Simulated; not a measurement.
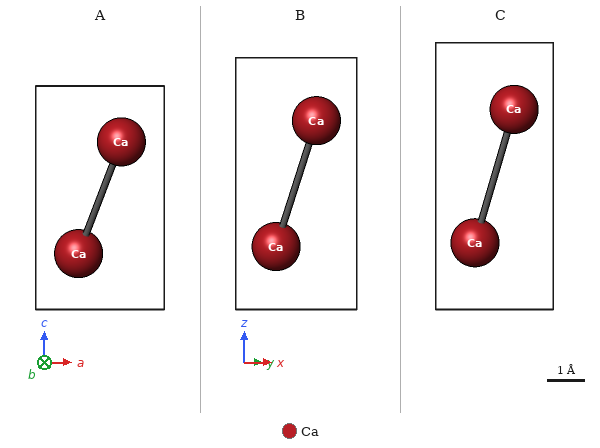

Frames of a one-coordinate scan of crystalline Ca (P6_3/mmc). x, y and z are the Cartesian axes of the input. Style: ball-and-stick. Shown: the cell of the calculation, repeated 1 × 2 × 1 with one cell outlined, along the b axis.

The calculation used DFT PBE, scalar-relativistic, plane waves, PAW. (plane-wave cutoff 420 eV; k-point mesh 15 × 15 × 8; occupations gaussian; smearing width 0.15 eV; no spin polarisation). Energies (free energies at the smearing named) are counted from the cell as listed in its source, which wasn't relaxed.

What is being scanned?

Answer. The ratio of the cell's length along z to its lengths across, counted as 1 for the reference, is changed at fixed volume (a c/a path), with the atoms kept at their fractional coordinates. In the frames the relative ratio is 0.92 (A), 1.10 (B), 1.20 (C). Their energies are 16.6 meV/atom, 24.0 meV/atom, 94.3 meV/atom.

Timing: 6 of the runs behind this (PBE single point; inputs of 2 atoms) needed 3.1 to 4.5 s of wall time each (median 3.8 s), on one thread (processor not recorded). The program was a development build.
